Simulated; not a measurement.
Input file:

```
crystal:
  lattice:
    - [7.718553, 0.0, 0.0]
    - [0.0, 7.718553, 0.0]
    - [0.0, 0.0, 3.88256]
  atoms:
    - { symbol: W, position: [0.739668, 0.239668, 0.030514] }
    - { symbol: W, position: [0.260332, 0.760332, 0.030514] }
    - { symbol: W, position: [0.239668, 0.260332, 0.969486] }
    - { symbol: W, position: [0.760332, 0.739668, 0.969486] }
    - { symbol: O, position: [0.747532, 0.247532, 0.506931] }
    - { symbol: O, position: [0.752468, 0.747532, 0.493069] }
    - { symbol: O, position: [0.252468, 0.752468, 0.506931] }
    - { symbol: O, position: [0.247532, 0.252468, 0.493069] }
    - { symbol: O, position: [0.503041, 0.750417, 0.000773] }
    - { symbol: O, position: [0.003041, 0.749583, 0.999227] }
    - { symbol: O, position: [0.750417, 0.496959, 0.999227] }
    - { symbol: O, position: [0.496959, 0.249583, 0.000773] }
    - { symbol: O, position: [0.249583, 0.503041, 0.999227] }
    - { symbol: O, position: [0.749583, 0.996959, 0.000773] }
    - { symbol: O, position: [0.250417, 0.003041, 0.000773] }
    - { symbol: O, position: [0.996959, 0.250417, 0.999227] }
kpoints:
  mp_grid: { grid: [3, 3, 6] }
scf:
  occupations: { method: fermi_dirac, width: 0.02 }
hamiltonian:
  xc: pbe
  pseudopotentials: { kind: paw }
output:
  forces: true
  stress: true
  populations: true
  efg: { quadrupole_moments_barn: { O: -0.02558 }, contact_densities: true }
  write_density: true
  write_potential: true
  elf: true
  volumetric_format: npy
```

Run with:

```sh
dft run input.yaml --threads 1 --pin off --max-ram 2560MiB --backend cpu --events-out ev --progress --plain --runs-dir out
```

Below, planes, directions and counts refer to the conventional cell (a = 7.72 Å, b = 7.72 Å, c = 3.88 Å, α = 90.00°, β = 90.00°, γ = 90.00°).

Space group P-42₁m; a structure from a database of computed crystals, not necessarily the ambient phase; not relaxed (largest force 1.1 eV/Å); computed pressure about −6 GPa in this cell.

Method: DFT, PBE, plane-wave PAW, default files, scalar-relativistic.

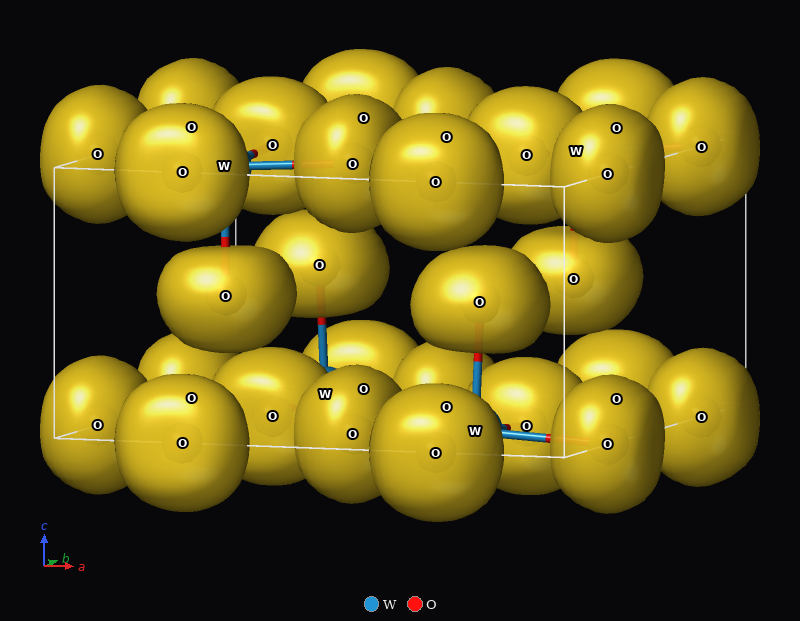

WO3. Isosurface of the electron localisation function at 0.6 (yellow), seen slightly off an axis. Only the valence region is drawn (cores and ρ < 0.01 e/Å³ removed). Sticks mark near contacts.

Core electrons are frozen (PAW), and the valence fields are smoothed inside the atomic spheres.

Describe the localisation domains.

Answer. The surface consists of twelve regions wrapped around O (the valence shell of each), counted in one cell of 16 atoms. Regions shared between cells count once. Profiles from the grid: W–O (1.85 Å): the ELF peaks at about 0.80 in the valence shell of O, 0.5 Å from its nucleus, and drops to about 0.25 between the two atoms. W–O (1.99 Å): the ELF peaks at about 0.85 in the valence shell of O, 0.6 Å from its nucleus, and drops to about 0.20 between the two atoms.

Timing: the run behind this (16 atoms in its input) took 36 s of wall time on one thread of Arm Neoverse V1. The host was shared with other jobs. The program was a development build.
